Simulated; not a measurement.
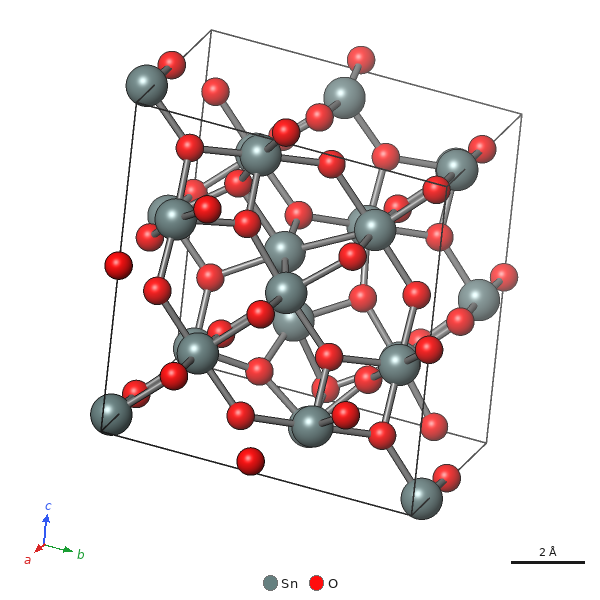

The image is a ball-and-stick drawing of a crystal, viewed slightly off an axis. Thin lines show the supercell, with boundary atoms drawn in all their periodic places. The host is SnO2, in a cell of 48 sites, and the cell carries a charge of -1.

Describe the defect.

Tin on an oxygen site (an antisite). It is bonded to three Sn and three O (about 2.6 to 2.8 Å to Sn, 2.2 to 2.3 Å to O).

Electronic-structure method: DFT PBE, scalar-relativistic, plane waves, PAW. Parameters: cutoff 420 eV, k-point mesh 2×2×2, Gaussian smearing of 0.01 eV, collinear spins.

Does a spin moment come with the defect?

No net moment in this solution; with an odd number of electrons that comes from partly filled bands.

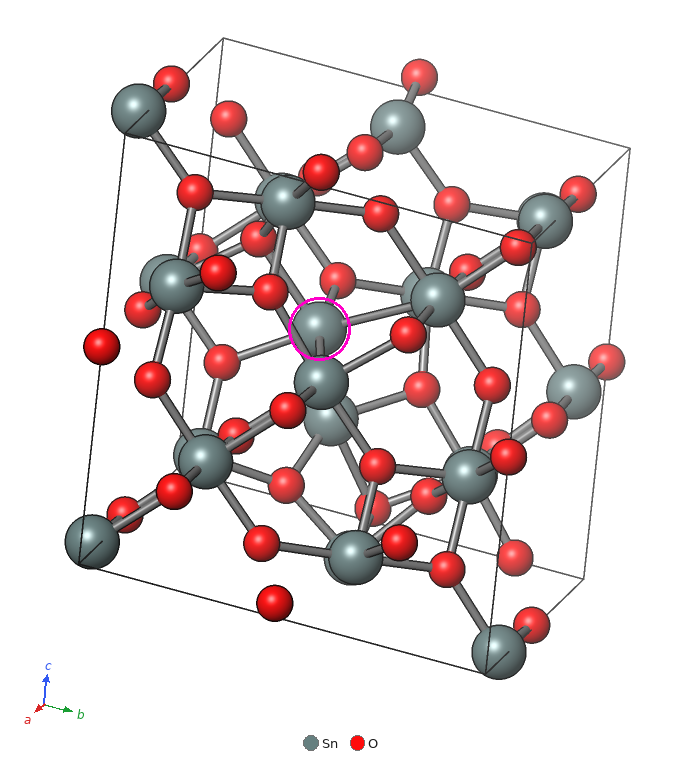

The same cell with a ring at the defect's site.

The atoms were relaxed in the host's cell with the program, DFT PBE, scalar-relativistic, plane waves, PAW.

Time and hardware: the PBE relaxation behind this (48 atoms in its input) took 3 min of wall time on 4 threads (processor not recorded). Launch command: `dft run input.yaml --threads 4 --pin off --max-ram 6144MiB --backend cpu --events-out ev --progress --plain --runs-dir out`. The program was a development build.
